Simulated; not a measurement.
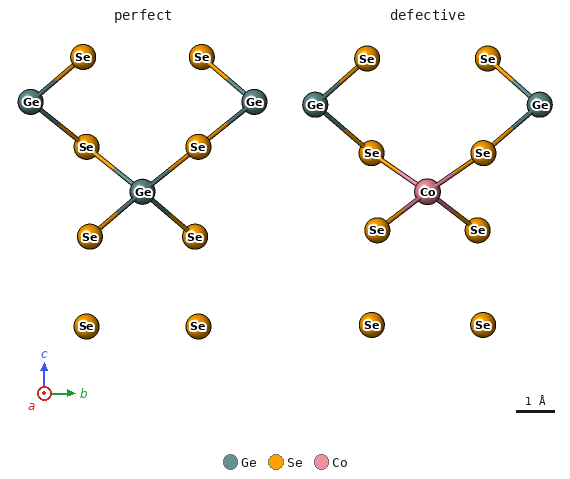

Left: perfect GeSe2. Right: the same region with one point defect, after relaxing the atoms in a supercell of 48 sites. A ball-and-stick model of the atoms within 4.6 Å of one point, in a slice 4.2 Å thick across the line of sight, seen along the a axis.

All numbers below come from DFT PBE, scalar-relativistic, plane waves, PAW. Set-up: plane-wave cutoff 420 eV; k-point mesh 2 × 2 × 2; occupations gaussian; smearing width 0.01 eV; collinear spin. The cell is small and the k-mesh coarse, so the numbers are rough. The axes drawn are those of the host's conventional cell.

> Which defect is it?

A germanium atom is replaced by cobalt.

The charge state of the cell is 0.

> What does the relaxation do around it?

In the host the Ge atom has 4 Se at 2.40 Å; the Co atom ends with 4 Se at 2.28 Å. Of the host's atoms, a selenium atom moves furthest from its site, by 0.18 Å. The cell's net moment is 3.00 μB. Relaxing the atoms from the host's sites lowers the energy by 0.31 eV. At a tolerance of 0.02 Å the relaxed supercell has space group I-4.

Wall time of the runs with 48 atoms in the input, where recorded: PBE single point, 21 s; PBE relaxation, 4.8 min. They ran on 4 threads of AMD EPYC 9R45 (Zen 5). The times give a sense of scale, and aren't a controlled comparison. The machines were shared, and the program was a development build.
